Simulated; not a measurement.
System: a (101) slab cut from C (R-3m), 16 atoms in the cell, upper atoms moved at random (sigma 0.25 A), then relaxed. Starting structure of the relaxation:

```yaml
crystal:
  lattice:
    - [2.45891, 0.00000, 0.00000]
    - [-2.45891, 7.33490, 0.00000]
    - [0.00000, 0.00000, 21.96393]
  atoms:
    - { symbol: C, position: [0.79679, 0.29679, 0.34147] }
    - { symbol: C, position: [0.79679, 0.79679, 0.34147] }
    - { symbol: C, position: [0.31560, 0.31560, 0.37317] }
    - { symbol: C, position: [0.31560, 0.81560, 0.37317] }
    - { symbol: C, position: [0.35298, 0.35298, 0.43659] }
    - { symbol: C, position: [0.35298, 0.85298, 0.43659] }
    - { symbol: C, position: [0.87521, 0.37179, 0.46743] }
    - { symbol: C, position: [0.87258, 0.86799, 0.46830] }
    - { symbol: C, position: [0.91075, 0.41024, 0.53244] }
    - { symbol: C, position: [0.92953, 0.91521, 0.53290] }
    - { symbol: C, position: [0.41676, 0.42727, 0.56369] }
    - { symbol: C, position: [0.47122, 0.92337, 0.56276] }
    - { symbol: C, position: [0.39374, 0.49774, 0.61766] }
    - { symbol: C, position: [0.48626, 0.97660, 0.64325] }
    - { symbol: C, position: [0.04557, 0.52435, 0.66757] }
    - { symbol: C, position: [0.98168, 0.99688, 0.65830] }
```

DFT PBEsol, scalar-relativistic, plane waves, PAW, no spin polarisation, 15×5×1 k mesh, 420 eV cutoff.

What does the potential across the slab give for the work function?

The work function is 4.37 eV at the right face and 6.79 eV at the left. The vacuum level is 2.42 eV higher at the left than at the right, so the slab carries a dipole along its normal; the ramp in the vacuum, at or near the edge of the plot, is the dipole correction that keeps each side flat. Atoms held fixed in the relaxation can make the faces differ, or add to their difference. The outermost atoms are 6.6 Å apart, which leaves 15.3 Å of vacuum in a cell 22.0 Å high.

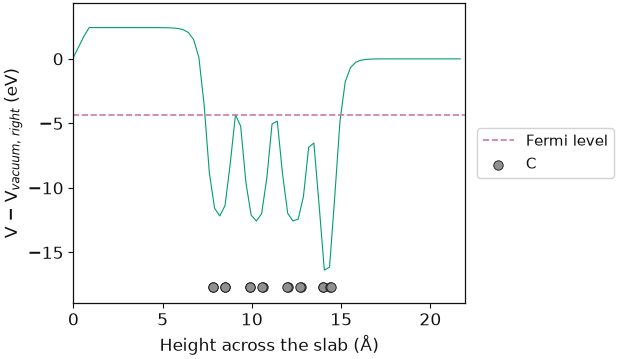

Plane-averaged electrostatic potential energy of an electron across the slab; circles at the bottom mark the heights of the atoms (positions after relaxation).

Timing: the PBEsol relaxation behind this (16 atoms in its input) took 20 min on 2 threads of Arm Neoverse V1, with a peak memory of 1 GiB. Command: `dft run input.yaml --threads 2 --pin off --max-ram 5120MiB --backend cpu --events-out ev --progress --plain --runs-dir out`. The host was shared, and the program was a development build.
